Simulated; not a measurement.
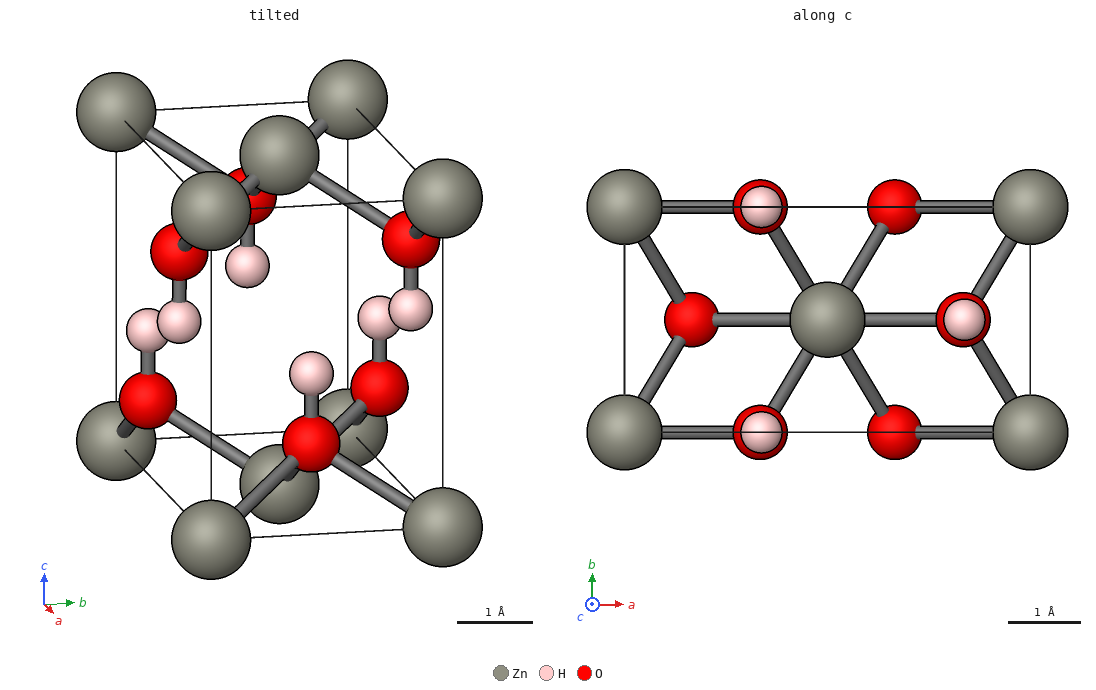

Figure: ball-and-stick view slightly off an axis and along the c axis. Atoms at the boundary of the conventional unit cell (the box) are drawn once for each face, edge or corner they touch.

ZnH2O2, space group C2/m (No. 12), a = 5.715 Å, b = 3.174 Å, c = 4.524 Å, α = 90.00°, β = 90.00°, γ = 90.00°. The structure was taken from a structure listed in the Materials Project. The cell was then strained or its atoms displaced on purpose. It went into a calculation with the program.

This one geometry was computed with an electronic-structure code (DFT, plane waves, PAW) at three levels of theory: HSE06, PBE and r2SCAN.

Q: Which level gives the highest pressure at this volume, and what does that say about its equilibrium volume?

A: Highest: PBE (3.5 GPa), which points to the largest equilibrium volume. Lowest, with the smallest volume: r2SCAN (-2.1 GPa). Levels within 0.5 GPa of each other can't be told apart.

Q: How does the band gap change with the level of theory?

A: PBE: a gap of 2.39 eV, indirect; r2SCAN: a gap of 2.96 eV, indirect; HSE06: a gap of 4.29 eV, indirect.

Q: Collect the results in a table.

A:
| level | cutoff (eV) | k-mesh of the run's cell | gap (eV) | pressure (GPa) |
| --- | --- | --- | --- | --- |
| HSE06 | 420 | 6×6×4 | 4.29 | -1.1 |
| PBE | 420 | 12×12×6 | 2.39 | 3.5 |
| r2SCAN | 500 | 12×12×6 | 2.96 | -2.1 |

Gaps are taken on the k-mesh or band path of each run.

Wall time of the runs with 5 atoms in the input: PBE single point, 5.1 s; r2SCAN single point, 13 s; HSE06 single point, 60 s. They ran on 4 threads of Arm Neoverse N1. Launch command: `dft run input.yaml --threads 4 --pin off --max-ram 4608MiB --backend cpu --events-out ev --progress --plain --runs-dir out`. The times give a sense of scale, and aren't a controlled comparison. The hosts were shared with other jobs. The program was a development build.
